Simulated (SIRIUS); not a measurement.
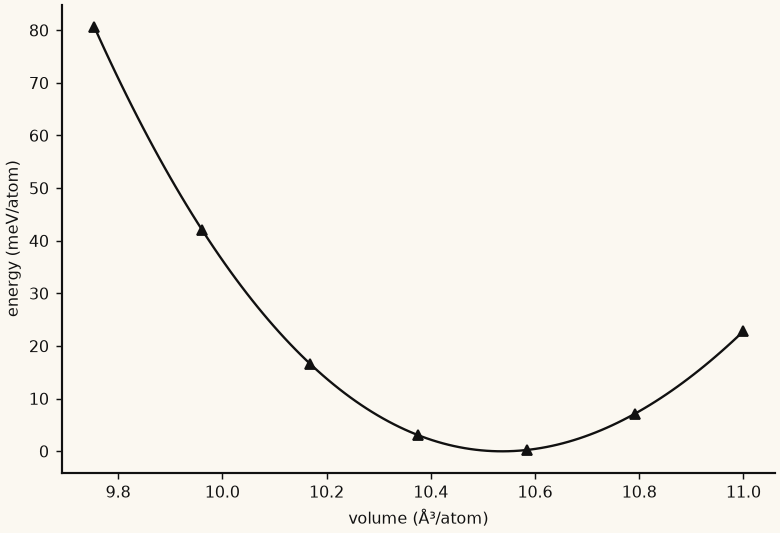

The plot gives the computed energy against volume.

Method: plane-wave DFT, no spin polarisation; energies at scaled volumes of the given cell, shape and fractions fixed, counted from the fit's minimum, third-order Birch-Murnaghan fit (SIRIUS 7.10.0). Level: PBE.

For which of these solids was it computed?
A. MgS, Fm-3m (No. 225)
B. ZrB₂, P6/mmm (No. 191)
C. WC, P-6m2 (No. 187)

Answer. C, WC: energy from 0.26 meV/atom to 80.68 meV/atom, V0 10.54 Å³/atom, B0 388 GPa. The others give: ZrB₂, energy from 0.13 meV/atom to 34.81 meV/atom, V0 10.29 Å³/atom, B0 238 GPa; MgS, energy from 0.05 meV/atom to 26.74 meV/atom, V0 17.9 Å³/atom, B0 73.9 GPa.

For WC, limits of the calculation: coarse k mesh; the atomic fractions, and in a volume scan the shape, are frozen while scaling, which makes layered, chain and framework solids too stiff.

For ZrB₂, limits of the calculation: coarse k mesh; the atomic fractions, and in a volume scan the shape, are frozen while scaling, which makes layered, chain and framework solids too stiff.

Timing: 3 timed runs behind this (inputs of 2 to 3 atoms) needed 65 s to 2 min of wall time each, on one thread of Arm Neoverse V1 or Arm Neoverse V2. The hosts were shared with other jobs.
